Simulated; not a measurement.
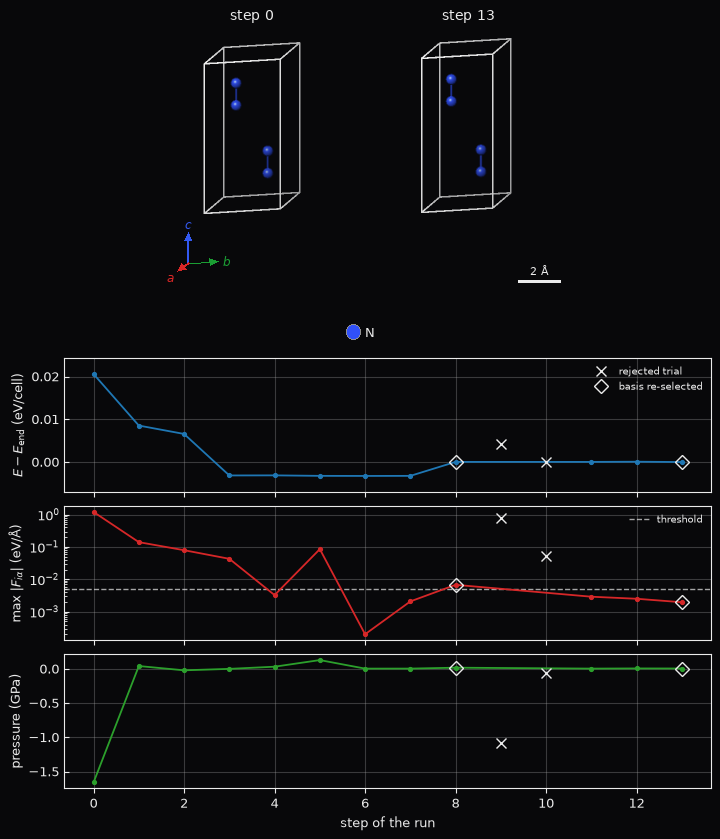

First and last geometry of a relaxation of solid N (built on the database structure type), with the history of the run. The picture is a ball-and-stick view of the cell of the calculation, seen slightly off an axis.

These are results of an electronic-structure code, DFT, r2SCAN+rVV10, plane waves, PAW, not measurements. Settings: plane-wave cutoff 500 eV; k-point mesh 12 × 12 × 4; occupations fermi dirac; smearing width 0.02 eV; no spin polarisation; cell and atoms relaxed; force threshold 0.005 eV/Å.

**Read the history and describe the run.**

It converged. Over 9 accepted moves (13 points after the start) the energy falls by 20.6 meV per cell of the calculation. Largest force component: 1.2 eV/Å at the start, 0.002 eV/Å at the end. Pressure: −1.66 GPa at the start and 0.00 GPa at the end. The line search rejected the trial steps at points 9, 10 of the run, counted from 0. The SCF was repeated twice at an unchanged geometry on a basis and grid sized afresh for the cell, which shifted the energy by 3.3 meV per cell of the calculation at most. The largest moves relative to the cell, 0.020 Å, are those of N atoms. Cell: a = b 3.822 → 3.579 Å (−6.3 %), c 7.423 → 7.641 Å (+2.9 %). Volume −9.7 %. Among the contacts that change: N–N 1.102 → 1.094 Å. The space group stays P6_3/mmc (No. 194). Cost: 35 s on 2 threads of AMD EPYC 9R45 96-Core Processor (Zen 5), with other jobs on the host, peak memory 0.77 GiB.
